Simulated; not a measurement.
Given this structure:

```cif
data_structure
_symmetry_space_group_name_H-M 'P 1'
_symmetry_Int_Tables_number 1
_cell_length_a 5.3235
_cell_length_b 5.3235
_cell_length_c 5.3235
_cell_angle_alpha 90.000
_cell_angle_beta 90.000
_cell_angle_gamma 90.000
_cell_volume 150.87
loop_
_atom_site_label
_atom_site_type_symbol
_atom_site_fract_x
_atom_site_fract_y
_atom_site_fract_z
_atom_site_occupancy
Zr1 Zr 0.00000 0.00000 0.00000 1
O1 O 0.25000 0.75000 0.75000 1
O2 O 0.25000 0.25000 0.75000 1
Zr2 Zr 0.00000 0.50000 0.50000 1
O3 O 0.25000 0.25000 0.25000 1
O4 O 0.25000 0.75000 0.25000 1
Zr3 Zr 0.50000 0.00000 0.50000 1
O5 O 0.75000 0.75000 0.25000 1
O6 O 0.75000 0.25000 0.25000 1
Zr4 Zr 0.50000 0.50000 0.00000 1
O7 O 0.75000 0.25000 0.75000 1
O8 O 0.75000 0.75000 0.75000 1
```

### Give a crystallographic description of this input.

Chemical formula ZrO₂. It is face-centred cubic, space group Fm-3m (No. 225). The structure type is fluorite (CaF₂ type). One cell contains 4 Zr, 8 O, 12 atoms in all. The coordination shell of Zr holds eight O in a cubic arrangement at 2.31 Å. Each O has four Zr in a tetrahedral arrangement at 2.31 Å. Some metal-metal contacts may not be counted. The bonds build a three-dimensional framework.

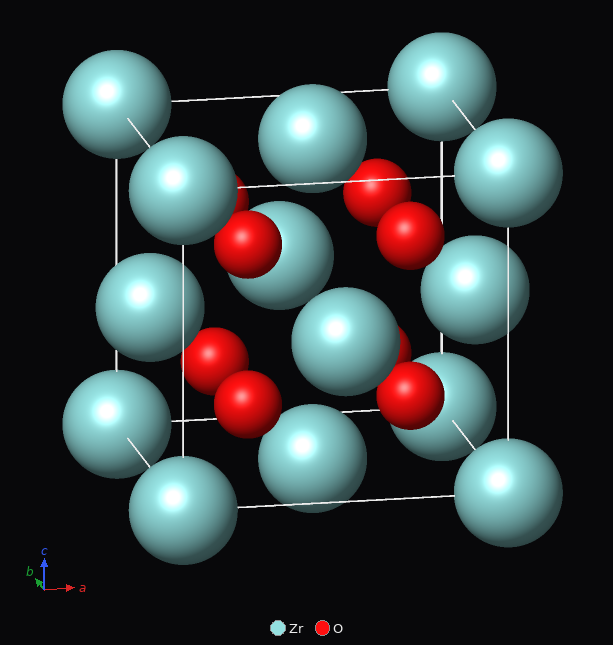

A spheres-only rendering, viewed slightly off an axis. The parallelepiped is the conventional unit cell. Colours: zirconium light teal, oxygen red.

The structure was taken from a structure as deposited in the Crystallography Open Database. The cell was then strained or its atoms displaced on purpose. It was the input of a calculation with the program.

At this level of theory the cell isn't at rest (stretched, at -26 GPa), so its distances can differ from those at equilibrium, the more so the softer the solid.

Cost: the r2SCAN single point behind this (3 atoms in its input) took 8.2 s of wall time on one thread of Intel Xeon at 2.5 GHz (Skylake/Cascade Lake), with a peak memory of 0.44 GiB. Command: `dft run input.yaml --threads 1 --pin off --max-ram 2560MiB --backend cpu --events-out ev --progress --plain --runs-dir out`. The host was shared, and the program was a development build.
